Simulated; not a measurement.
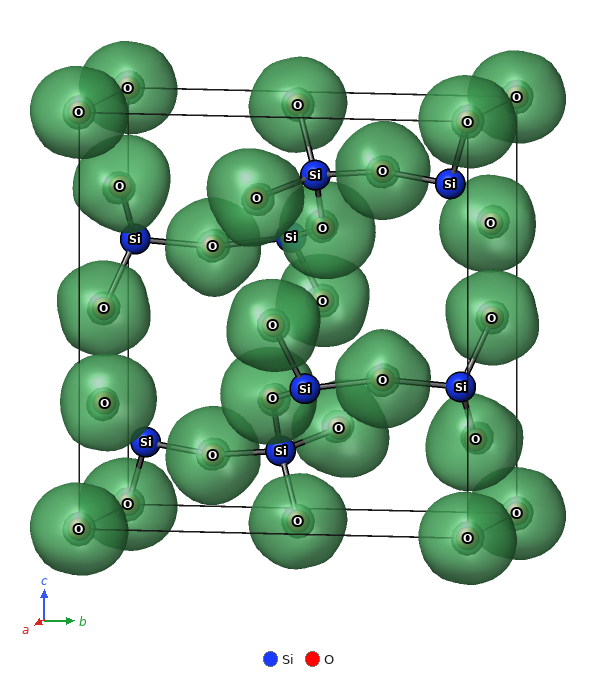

*SiO$_{2}$. Isosurface of the ELF at 0.65 (green), seen slightly off an axis. Only the valence region is drawn (cores and ρ < 0.01 e/Å³ removed). Sticks mark near contacts.*

Space group Pccn; a cell that goes back to a database of computed crystals (as listed there, or changed since), not necessarily the ambient phase; not relaxed (largest force 0.4 eV/Å); computed pressure about 5 GPa in this cell.

Level of theory: DFT, PBE, plane-wave PAW, default files, scalar-relativistic.

In a PAW calculation such maps are meaningful between the atoms, not at the nuclei.

> Identify the bonds, lone pairs and shells in this picture.

The surface consists of 16 regions on O in which the atom's valence shell and bonds are merged, counted in one cell of 24 atoms. Regions shared between cells count once. Profiles from the grid: Si–O (1.60 Å): the ELF peaks at about 0.85 between the atoms; a polar covalent bond.

> Does the calculation make it a metal, or give it a gap?

It is gapped, with a Kohn–Sham gap of 5.7 eV on the k-point mesh, an upper bound to the gap of this method.

Timing: the run behind this (24 atoms in its input) took 20 s of wall time on one thread of Intel Xeon 6975P-C (Granite Rapids). The command was `dft run input.yaml --threads 1 --pin off --max-ram 2560MiB --backend cpu --events-out ev --progress --plain --runs-dir out`. The host was shared, so the time is rough. The program was a development build.
